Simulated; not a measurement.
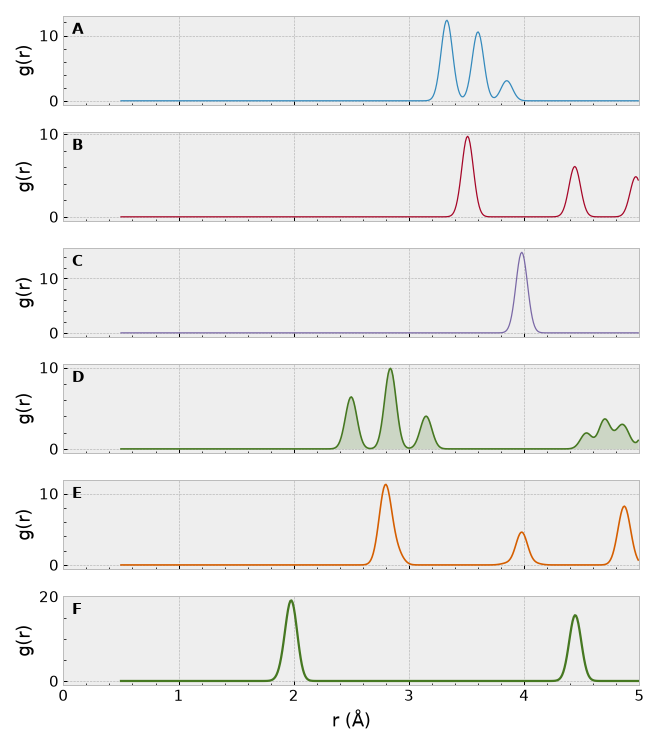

Calculated partial radial distribution functions of Na₈Ta₇O₂₄ (periodic cell with a defect put in), each distance broadened by a Gaussian of σ = 0.05 Å. Basis of the simulation: the end point of a relaxation in a fixed cell with DFT PBE, scalar-relativistic, plane waves, PAW.

```xyz
39
Lattice="7.9538 0.0000 0.0000 0.0000 7.9538 0.0000 0.0000 0.0000 7.9538" Properties=species:S:1:pos:R:3 pbc="T T T"
Na    1.7555    6.1983    6.1983
Na    1.7555    6.1983    1.7555
Na    1.7555    1.7555    6.1983
Na    1.7555    1.7555    1.7555
Na    6.1983    6.1983    6.1983
Na    6.1983    6.1983    1.7555
Na    6.1983    1.7555    6.1983
Na    6.1983    1.7555    1.7555
Ta    0.0000    0.0000    3.9769
Ta    0.0000    3.9769    0.0000
Ta    0.0000    3.9769    3.9769
Ta    3.9769    0.0000    0.0000
Ta    3.9769    0.0000    3.9769
Ta    3.9769    3.9769    0.0000
Ta    3.9769    3.9769    3.9769
O     0.0000    5.9024    0.0000
O     0.0000    5.9597    3.9769
O     0.0000    2.0514    0.0000
O     0.0000    1.9942    3.9769
O     3.9769    5.9597    0.0000
O     3.9769    5.9715    3.9769
O     3.9769    1.9942    0.0000
O     3.9769    1.9824    3.9769
O     5.9024    0.0000    0.0000
O     5.9597    0.0000    3.9769
O     5.9597    3.9769    0.0000
O     5.9715    3.9769    3.9769
O     2.0514    0.0000    0.0000
O     1.9942    0.0000    3.9769
O     1.9942    3.9769    0.0000
O     1.9824    3.9769    3.9769
O     0.0000    0.0000    5.9024
O     0.0000    0.0000    2.0514
O     0.0000    3.9769    5.9597
O     0.0000    3.9769    1.9942
O     3.9769    0.0000    5.9597
O     3.9769    0.0000    1.9942
O     3.9769    3.9769    5.9715
O     3.9769    3.9769    1.9824
```

> Which pair of elements belongs to which panel?

panel A is Na–Ta (first distance 3.33 Å); panel B is Na–Na (first distance 3.51 Å); panel C is Ta–Ta (first distance 3.98 Å); panel D is Na–O (first distance 2.50 Å); panel E is O–O (first distance 2.77 Å); panel F is Ta–O (first distance 1.93 Å).

> Tabulate the first and second shells, merging distances less than 0.12 Å apart and averaging over sites.

| pair | first shell (Å) | neighbours in it | second shell (Å) | neighbours in the second |
| --- | --- | --- | --- | --- |
| Na–Ta | 3.33 | 3 Ta per Na | 3.60 | 3 |
| Na–Na | 3.51 | 3 Na per Na | 4.44 | 3 |
| Ta–Ta | 3.98 | 5.14 Ta per Ta | beyond the range | – |
| Na–O | 2.50 | 3 O per Na | 2.84 | 6 |
| O–O | 2.77–2.90 | 8 O per O | 3.85–4.10 | 6 |
| Ta–O | 1.93–1.99 | 6 O per Ta | 4.42–4.47 | 24 |
